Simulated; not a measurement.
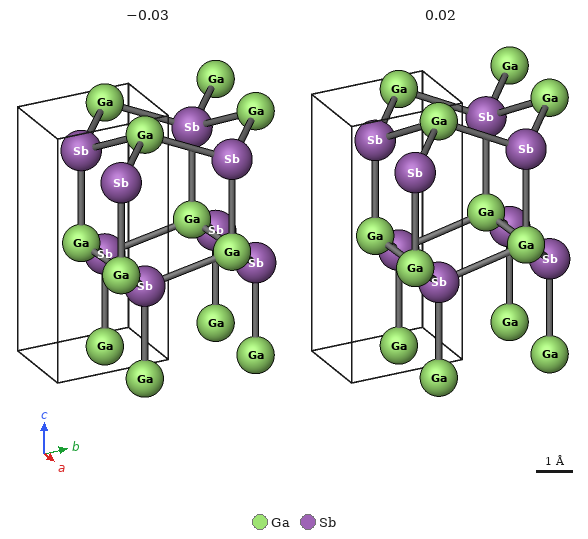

Crystalline GaSb (set up in P6_3mc), under strain along c alone (the other axes held, atoms relaxed), with energies (extrapolated to zero smearing) counted from the relaxed crystal, which is the row at zero. The picture shows the first and the last member. The picture is a ball-and-stick view of the cell of the calculation, repeated 2 × 2 × 1 with one cell outlined, seen slightly off an axis.

Computed with an electronic-structure code: DFT PBE, scalar-relativistic, plane waves, PAW. Set-up: plane-wave cutoff 420 eV; k-point mesh 12 × 12 × 8; occupations gaussian; smearing width 0.1 eV; no spin polarisation; atoms relaxed in a fixed cell; force threshold 0.008 eV/Å.

```tsv
strain	energy (meV/atom)	a (Å)	c (Å)
−0.03	9.06	4.380	7.000
−0.02	?	?	?
−0.01	1.02	4.380	7.144
0.0	0.00	4.380	7.216
0.01	0.87	4.380	7.288
0.02	3.53	4.380	7.361
```

> Fill in the missing row.

A parabola through three neighbouring rows (−0.03, −0.01, 0.0) gives, with Lagrange weights, (0.3333)(9.06) + (1.0000)(1.02) + (−0.3333)(0.00) = 4.04 meV/atom. The calculation gives 4.02 meV/atom (a = 4.380 Å, c = 7.072 Å). The estimate is 0.02 meV/atom too high. From the first member to the last: Ga–Sb 2.651 → 2.738 Å, Ga–Sb 2.667 → 2.699 Å.

The whole series:

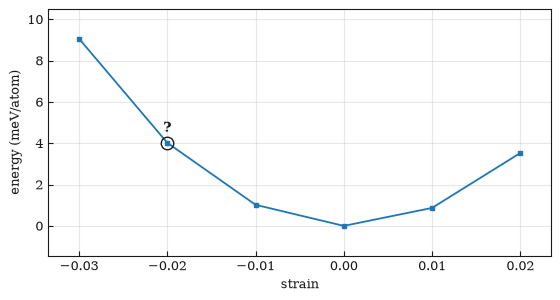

Wall times with 4 atoms in the input, where recorded: PBE single point, 40 s; PBE relaxation (5 runs), 2.2 to 3.7 min each. They ran on one thread of Arm Neoverse V2. The times give a sense of scale, and aren't a controlled comparison. The hosts were shared, so the times are rough. The program was a development build.
